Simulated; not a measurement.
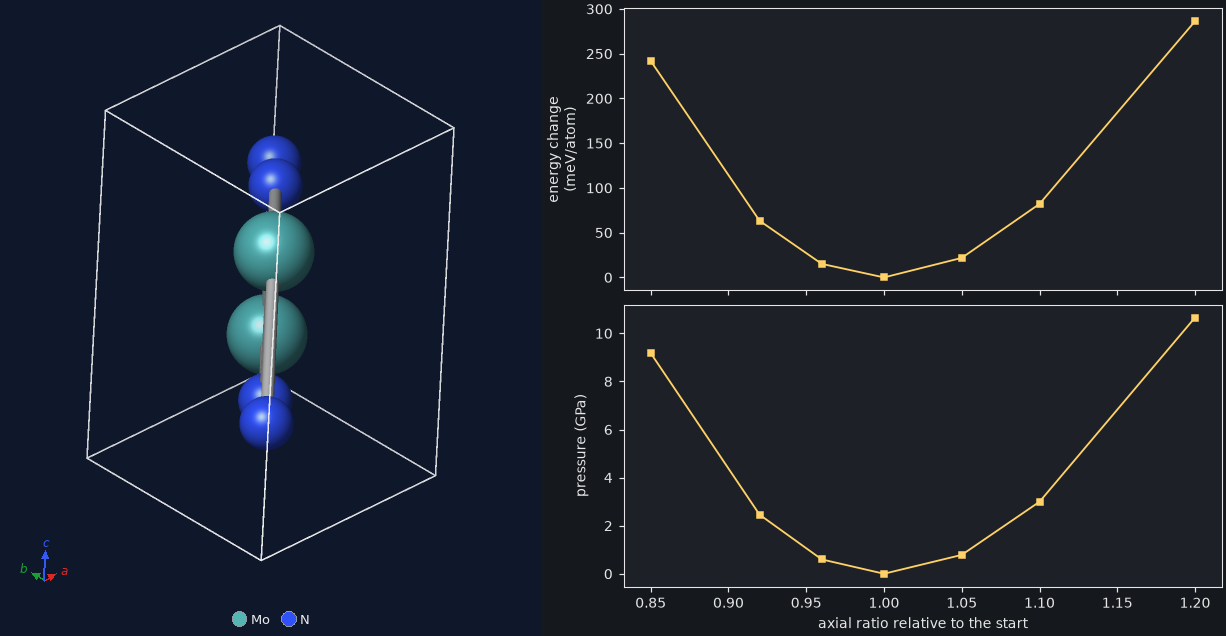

Computed with an electronic-structure code: deformation of a crystal at fixed volume, lengths along the axis scaled against those across it, fractional coordinates fixed, by plane-wave density functional theory with PAW datasets, free energies less that of the undisturbed cell, pressure positive in compression; scalar-relativistic. Level: PBEsol, no spin polarisation.

| setting | value |
| --- | --- |
| wave cutoff | 420 eV |
| k mesh | 16×16×14 |
| occupations | Gaussian |
| smearing width | 0.15 eV |
| k shift | (0, 0, 0) (mesh steps) |
| start | relaxed |
| path | axial |
| axis direction | (0, 0, 1) (Cartesian unit vector) |

Structure:
```
CELL_PARAMETERS angstrom
5.35614 -1.75188 0.67969
5.35614 1.75188 0.67969
-1.09036 0.00000 3.55445
ATOMIC_POSITIONS crystal
Mo 0.37354 0.37354 0.68719
Mo 0.62646 0.62646 0.31281
N 0.19586 0.19586 0.28915
N 0.80414 0.80414 0.71085
N 0.44017 0.44017 0.22315
N 0.55983 0.55983 0.77685
```

Figure. Energy change and pressure against relative axial ratio for MoN₂, space group C2/m (No. 12). The cell is drawn beside the plot.

The energy change is 242 meV/atom at relative axial ratio 0.85 and 286 meV/atom at 1.20; the lowest computed point is at relative axial ratio 1.00 (0 meV/atom), in a single well. The pressure goes from 9.2 GPa at relative axial ratio 0.85 to 10.7 GPa at 1.20, not monotonically, with a low of 0.0 GPa at 1.00.

Keep in mind: the atomic fractions, and in a volume scan the shape, are frozen while scaling, which makes layered, chain and framework solids too stiff.

Timing: 7 of the runs behind this (PBEsol single point; inputs of 6 atoms) took 33 to 47 s of wall time each (median 36 s), on one thread of AMD EPYC 9R45 (Zen 5). Launch command: `dft run input.yaml --threads 1 --pin off --max-ram 2560MiB --backend cpu --events-out ev --progress --plain --runs-dir out`. The hosts were shared with other jobs. The program was a development build.
